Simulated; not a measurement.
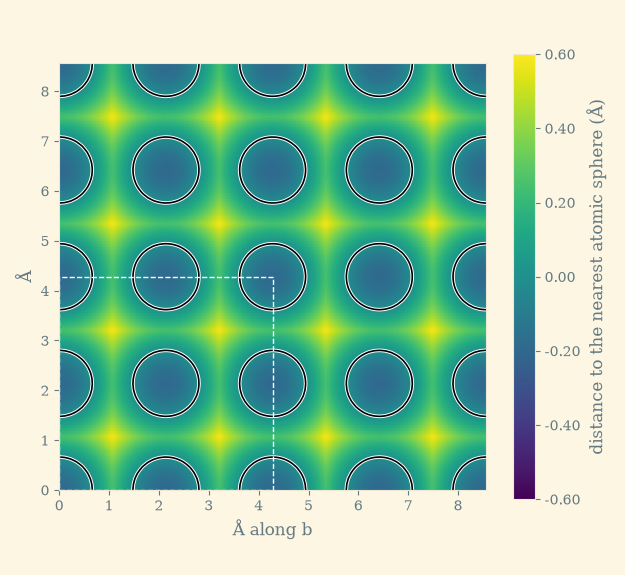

Map of the distance to the nearest atomic sphere in ZnO (Fm-3m), computed on the section x = 0.250 (parallel to b and c; the dashed line is one cell). The black line marks the spheres' surfaces; positive values are empty space; unlabelled circles belong to atoms above or below the section.

Atoms are hard spheres with Shannon crystal radii (six-coordinate where tabulated): Zn 0.88 Å, O 1.26 Å.

Origin of the cell: a calculation's input that goes back to an entry of the Crystallography Open Database (an earlier step may have relaxed or displaced it).

```
Zn O
1.0
     4.28000    0.00000    0.00000
     0.00000    4.28000    0.00000
     0.00000    0.00000    4.28000
Zn O
4 4
Direct
  0.00000 0.00000 0.00000
  0.00000 0.50000 0.50000
  0.50000 0.00000 0.50000
  0.50000 0.50000 0.00000
  0.50000 0.00000 0.00000
  0.50000 0.50000 0.50000
  0.00000 0.00000 0.50000
  0.00000 0.50000 0.00000
```

Question: Where is the largest hole in this section, and how large is it?

Answer: At 0.250, 0.250, 0.250 (fractional), where the distance reaches 0.59 Å; it is enclosed by 4 O (then 4 Zn) in a tetrahedral arrangement. It is the largest hole of the crystal.

Question: How much of the crystal lies outside the spheres?

Answer: About 43 % of the cell's volume, and 70 % of this section's area.

Question: What can pass through?

Answer: The largest sphere that fits anywhere has a diameter of 1.19 Å; the largest that can travel through the crystal, about 0.6 Å.

Time and hardware: the calculation behind this (2 atoms in its input) took 3.5 s (wall time) on one thread (processor not recorded). The program was a development build.
